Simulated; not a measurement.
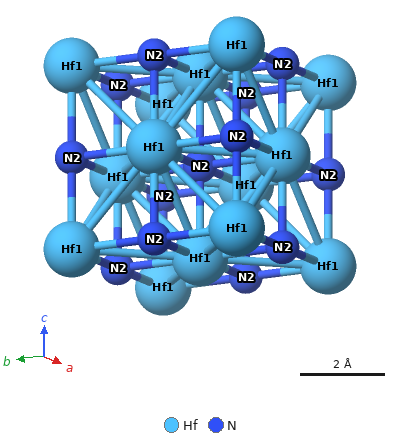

Fig. 1: The structure of run 1 (ball-and-stick view of the cell 4 times as large as that of the calculation, set on its symmetry axes, seen at an oblique angle; atoms are numbered from 1 in the order of the input).

## HfN: a changed input and its effect

System: HfN (Fm-3m, 2 atoms in the cell).
Method of run 1: Kohn-Sham DFT of a periodic cell, HSE06, built-in PAW, no spin polarisation.

The structure derives from an entry of the Crystallography Open Database. Text and figures count atoms from 1; the logs count them from 0 in places.

Input, run 1:
```yaml
crystal:
  lattice:
    - [0.0, 2.256, 2.256]
    - [2.256, 0.0, 2.256]
    - [2.256, 2.256, 0.0]
  atoms:
    - { symbol: Hf, position: [0.0, 0.0, 0.0] }
    - { symbol: "N", position: [0.5, 0.5, 0.5] }
hamiltonian:
  xc: hse06
  pseudopotentials: { kind: paw }
kpoints:
  mp_grid: { grid: [5, 5, 5] }
scf:
  occupations: { method: fermi_dirac, width: 0.05 }
output:
  forces: true
  stress: true
relax:
  f_tol: 0.01
  max_steps: 40
  cell: { stress_tol: 0.05 }
```

Launched with:
```bash
dft run input.yaml --threads 2 --pin off --max-ram 5632MiB --backend cpu --events-out ev --progress --plain --runs-dir out
```

Hardware: 2 threads of Arm Neoverse V1, 24 GiB of memory available, shared host.

Output, shortened to warnings, some set-up lines, iterations and results (run 1):
```
Basis set: ecut = 420 eV, 459 PW (Γ), exchange–correlation on 48×48×48 points (8 copies of the dense FFT grid, shifted against one another)
Symmetry: 48 space group operations
k-points: 10 of 125
Initial density: superposition of atomic densities (neutral atoms: chi_scale 0, normalization atom), corrected by the library's trained network
[...]
SCF iter   1: F=—  HF=-16108.704015 eV  |F-HF|=—  |Δ(HF+E_count)|=         —  Δρ=5.18e-3  dr2=6.99e-3  ethr=1.77e-3  ⟨swp⟩=5.2  Hψ=750  notcnv=0
SCF iter   2: F=—  HF=-16108.702586 eV  |F-HF|=—  |Δ(HF+E_count)|=   1.43e-3  Δρ=1.70e-3  dr2=8.14e-4  ethr=2.25e-5  ⟨swp⟩=3.0  Hψ=440  notcnv=0
SCF iter   3: F=—  HF=-16108.702402 eV  |F-HF|=—  |Δ(HF+E_count)|=   1.83e-4  Δρ=5.88e-4  dr2=3.08e-5  ethr=9.55e-8  ⟨swp⟩=3.8  Hψ=907  notcnv=0
SCF iter   4: F=—  HF=-16108.702377 eV  |F-HF|=—  |Δ(HF+E_count)|=   2.58e-5  Δρ=1.89e-4  dr2=3.83e-6  ethr=9.55e-8  ⟨swp⟩=4.0  Hψ=526  notcnv=0
SCF iter   5: F=—  HF=-16108.702376 eV  |F-HF|=—  |Δ(HF+E_count)|=   9.59e-7  Δρ=3.60e-5  dr2=1.76e-7  ethr=1.23e-8  ⟨swp⟩=3.0  Hψ=402  notcnv=0
[... 70 lines ...]
SCF 13 converged in 4 iterations: F = -16108.975979 eV  dr2 = 3.86e-12
SCF iter   1: F=—  HF=-16108.975979 eV  |F-HF|=—  |Δ(HF+E_count)|=         —  Δρ=7.08e-7  dr2=6.84e-11  ethr=2.02e-11  ⟨swp⟩=12.2  Hψ=693  notcnv=0
SCF iter   2: F=-16108.975979 eV  HF=-16108.975979 eV  |F-HF|=3.64e-12  |Δ(HF+E_count)|=  2.00e-11  Δρ=1.99e-7  dr2=6.52e-12  ethr=1.00e-12  ⟨swp⟩=2.8  Hψ=379  notcnv=0
SCF 14 converged in 2 iterations: F = -16108.975979 eV  dr2 = 6.52e-12
relax step   4: F+E_penalty+E_count = -16108.97597897 eV  Δ(F+E_penalty+E_count) = -1.342e-4 eV  max|allowed force component| = 2.169e-30 eV/Å  Δτ_max = 0.0000 Å  P = +0.013 …
basis re-selected at this cell: Δ(F+E_penalty+E_count) = -1.342e-4 eV, ΔP = +0.021 GPa vs the last step (what re-selecting the basis moved, of the pressure what is left beyond the Pulay correction that the steps carried, after the strain that the cell walked since its last selection, with what the …
hybrid SCF converged: 2 outer / 6 inner (+0 warm-up), last move |dexx| = 5.71e-12 eV, tail = 1.45e-11 eV
Stability not checked: this state was not tested for a lower state beside it, because the functional holds exact exchange (a hybrid, or Hartree-Fock), whose exchange loop this test does not read (fock_operator; see scf.lower_state_search)
Free energy (F): -16108.975979 eV
Frozen-core exchange: fock
Harris-Foulkes:  -16108.975979 eV  (|F-HF|=3.64e-12)
Internal energy: -16108.962592 eV  (E = F + TS)
E sigma→0 (E₀):  -16108.969286 eV
Entropy (-TS):   -0.013386 eV (-6.693 meV/atom)
Fermi energy:    24.075024 eV
--- Per-component energies (eV) ---
  E_band       = 100.591795
  E_kinetic    = 553.211177
  E_local      = -4714.368844  (includes V_loc(G=0)·N_el)
  E_nonlocal   = -1214.411944
  E_hartree    = 2238.095674
  E_xc         = -285.980140
  E_vxc        = -272.252343  (∫ρ·V_xc dr)
  E_exx        = -128.850477  (= α·E_x^exact, valence–valence)
  E_paw        = -6987.388108  (= ΣΔE_a)
  E_vpaw       = 1529.923148  (= ΣTr[D̂ρ^β])
  E_aug_tail   = 0.000095  (compensation charges beyond the density's cutoff)
  E_ewald      = -5570.399900
  E_core_change = 1.129875  (= ΣΔE_core)
  E_smearing   = -0.013386  (= −TS)
  E_closure    = -0.000000  (closes the sum)
  Σ components = -16108.975979   (vs F -16108.975979, Δ=0.00e0)
--- Forces (eV/Å), atoms counted from 1 ---
  atom   1  Hf     0.00000000     0.00000000    -0.00000000
  atom   2  N      0.00000000     0.00000000    -0.00000000
  max |Σ_I F_I| component: 1.39e-29 eV/Å
--- Stress (GPa, compression-positive) ---
        0.013452      -0.000000      -0.000000
       -0.000000       0.013452       0.000000
       -0.000000       0.000000       0.013452
  P = ⅓ Tr σ = 0.0135 GPa (0.135 kbar)
  guard bands above this table: 1 of the run's 20 bands, where the rule asks 2: the bands that hold charge and the lowest empty level above them stay in the table. The solve was not asked for them (output.publish_guard_bands: true or output.eigenvalues: true publishes all)
[...]
```

For run 2 the input was changed thus:
```diff
-  xc: hse06
+  xc:
+    exchange: hjs_pbesol
+    correlation: pbesol
+    exx: { coeff: 0.25, omega: 0.207 }
```

Predict how the results change.

The total energies belong to different methods, so their difference says nothing on which is more stable or more accurate. The volume per atom goes from 11.55 to 11.32 Å³. On the same kind of shared host run 2 took about 1.6 times as long.

Output, shortened to warnings, some set-up lines, iterations and results (run 2):
```
Basis set: ecut = 420 eV, 459 PW (Γ), exchange–correlation on 48×48×48 points (8 copies of the dense FFT grid, shifted against one another)
Symmetry: 48 space group operations
k-points: 10 of 125
Initial density: superposition of atomic densities (neutral atoms: chi_scale 0, normalization atom), corrected by the library's trained network
[...]
SCF iter   1: F=—  HF=-15980.275229 eV  |F-HF|=—  |Δ(HF+E_count)|=         —  Δρ=8.90e-3  dr2=1.61e-2  ethr=1.77e-3  ⟨swp⟩=5.3  Hψ=749  notcnv=0
SCF iter   2: F=—  HF=-15980.271650 eV  |F-HF|=—  |Δ(HF+E_count)|=   3.58e-3  Δρ=2.41e-3  dr2=1.13e-3  ethr=3.74e-6  ⟨swp⟩=2.7  Hψ=808  notcnv=0
SCF iter   3: F=—  HF=-15980.271416 eV  |F-HF|=—  |Δ(HF+E_count)|=   2.33e-4  Δρ=4.00e-4  dr2=1.09e-5  ethr=3.64e-6  ⟨swp⟩=3.4  Hψ=402  notcnv=0
SCF iter   4: F=—  HF=-15980.271420 eV  |F-HF|=—  |Δ(HF+E_count)|=   3.86e-6  Δρ=1.90e-4  dr2=3.32e-6  ethr=3.51e-8  ⟨swp⟩=4.0  Hψ=583  notcnv=0
SCF iter   5: F=—  HF=-15980.271420 eV  |F-HF|=—  |Δ(HF+E_count)|=   4.27e-7  Δρ=5.24e-5  dr2=2.89e-7  ethr=1.07e-8  ⟨swp⟩=3.0  Hψ=455  notcnv=0
[... 109 lines ...]
SCF 22 converged in 2 iterations: F = -16014.058780 eV  dr2 = 6.84e-14
SCF iter   1: F=—  HF=-16014.058780 eV  |F-HF|=—  |Δ(HF+E_count)|=         —  Δρ=4.02e-8  dr2=7.15e-14  ethr=1.00e-12  ⟨swp⟩=12.7  Hψ=697  notcnv=0
SCF iter   2: F=-16014.058780 eV  HF=-16014.058780 eV  |F-HF|=3.64e-12  |Δ(HF+E_count)|=  1.82e-12  Δρ=2.02e-8  dr2=1.71e-14  ethr=1.00e-12  ⟨swp⟩=2.6  Hψ=377  notcnv=0
SCF 23 converged in 2 iterations: F = -16014.058780 eV  dr2 = 1.71e-14
relax step   7: F+E_penalty+E_count = -16014.05877960 eV  Δ(F+E_penalty+E_count) = +3.638e-12 eV  max|allowed force component| = 2.104e-29 eV/Å  Δτ_max = 0.0000 Å  P = -0.001 …
basis re-selected at this cell: Δ(F+E_penalty+E_count) = +3.638e-12 eV, ΔP = -0.001 GPa vs the last step (what re-selecting the basis moved, of the pressure what is left beyond the Pulay correction that the steps carried, after the strain that the cell walked since its last selection, with what the …
hybrid SCF converged: 2 outer / 4 inner (+0 warm-up), last move |dexx| = 0.00e0 eV, tail = 6.59e-14 eV
Stability not checked: this state was not tested for a lower state beside it, because the functional holds exact exchange (a hybrid, or Hartree-Fock), whose exchange loop this test does not read (fock_operator; see scf.lower_state_search)
Free energy (F): -16014.058780 eV
Frozen-core exchange: fock
Harris-Foulkes:  -16014.058780 eV  (|F-HF|=3.64e-12)
Internal energy: -16014.045413 eV  (E = F + TS)
E sigma→0 (E₀):  -16014.052096 eV
Entropy (-TS):   -0.013367 eV (-6.683 meV/atom)
Fermi energy:    24.411269 eV
--- Per-component energies (eV) ---
  E_band       = 113.349462
  E_kinetic    = 554.289547
  E_local      = -4666.278310  (includes V_loc(G=0)·N_el)
  E_nonlocal   = -1206.989597
  E_hartree    = 2217.525625
  E_xc         = -284.455103
  E_vxc        = -272.165351  (∫ρ·V_xc dr)
  E_exx        = -128.961465  (= α·E_x^exact, valence–valence)
  E_paw        = -6894.759730  (= ΣΔE_a)
  E_vpaw       = 1527.364765  (= ΣTr[D̂ρ^β])
  E_aug_tail   = 0.000093  (compensation charges beyond the density's cutoff)
  E_ewald      = -5606.478425
  E_core_change = 2.061954  (= ΣΔE_core)
  E_smearing   = -0.013367  (= −TS)
  E_closure    = 0.000000  (closes the sum)
  Σ components = -16014.058780   (vs F -16014.058780, Δ=0.00e0)
--- Forces (eV/Å), atoms counted from 1 ---
  atom   1  Hf    -0.00000000    -0.00000000    -0.00000000
  atom   2  N      0.00000000    -0.00000000    -0.00000000
  max |Σ_I F_I| component: 2.52e-29 eV/Å
--- Stress (GPa, compression-positive) ---
       -0.001112       0.000000      -0.000000
       -0.000000      -0.001112       0.000000
       -0.000000       0.000000      -0.001112
  P = ⅓ Tr σ = -0.0011 GPa (-0.011 kbar)
  guard bands above this table: 1 of the run's 20 bands, where the rule asks 2: the bands that hold charge and the lowest empty level above them stay in the table. The solve was not asked for them (output.publish_guard_bands: true or output.eigenvalues: true publishes all)
[...]
```

The two runs side by side:

```csv
quantity,run 1,run 2
outcome,converged,converged
free energy per atom (eV),−8054.4880,−8007.0294
"energy per atom, smearing taken to zero (eV)",−8054.4846,−8007.0260
gap on the mesh (eV),0.00,0.00
pressure (GPa),0.01,0.00
volume per atom (Å³),11.55,11.32
largest force (eV/Å),0.000,0.000
irreducible k-points,10,10
wall time (shared host),45 s,71 s
```

For both runs: Spin–orbit coupling is left out, which matters for Hf. The cell holds an odd number of electrons but the run has no spin polarisation.
